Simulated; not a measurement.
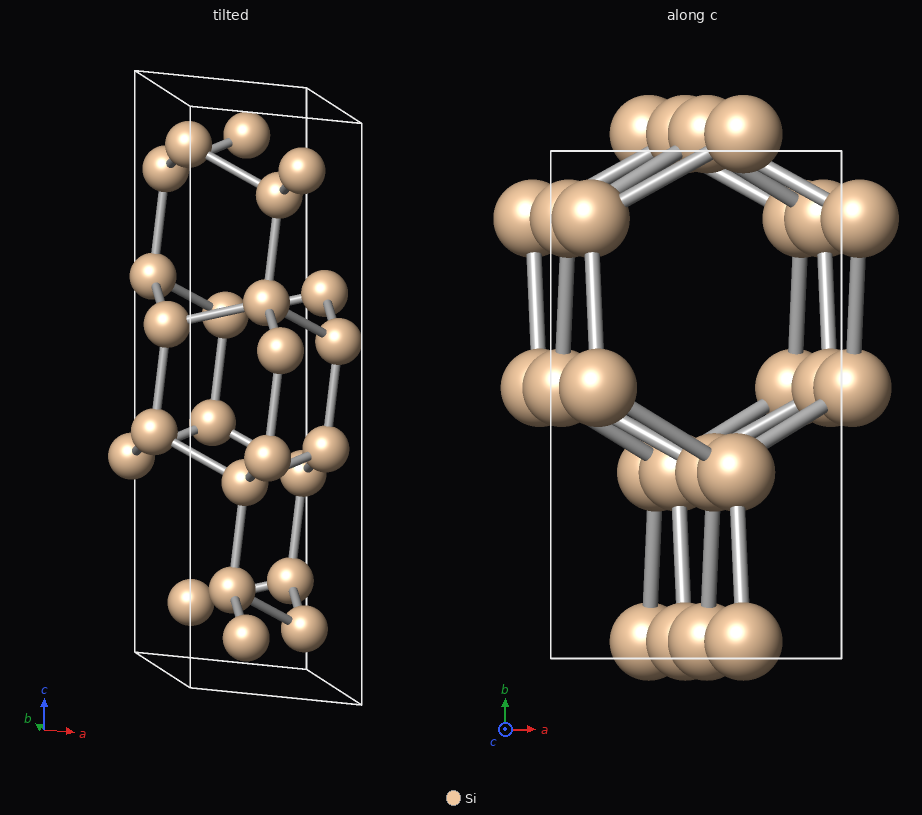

Ball-and-stick drawing of the structure, looking slightly off an axis and along the c axis. The edges of the conventional unit cell are marked.

- The element is silicon.
- Space group C2 (No. 5), lattice base-centred monoclinic.
- The cell holds 16 atoms.
- The numbers of neighbours within bonding distance are Si 3 to 4 (mean 3.8).
- The contacts within bonding distance build Si layers parallel to (001).

Its origin is a structure listed in the Materials Project. The cell was then strained or its atoms displaced on purpose. A calculation with the program used it as input.

At this level of theory the run's own cell isn't at rest (force components up to 0.9 eV/Å), so its distances can differ from those at equilibrium, the more so the softer the solid.

Cost: the LDA single point behind this (8 atoms in its input) took 6.4 s of wall time on 2 threads of Intel Xeon 6975P-C (Granite Rapids), with a peak memory of 0.56 GiB. The host was shared, and the program was a development build.
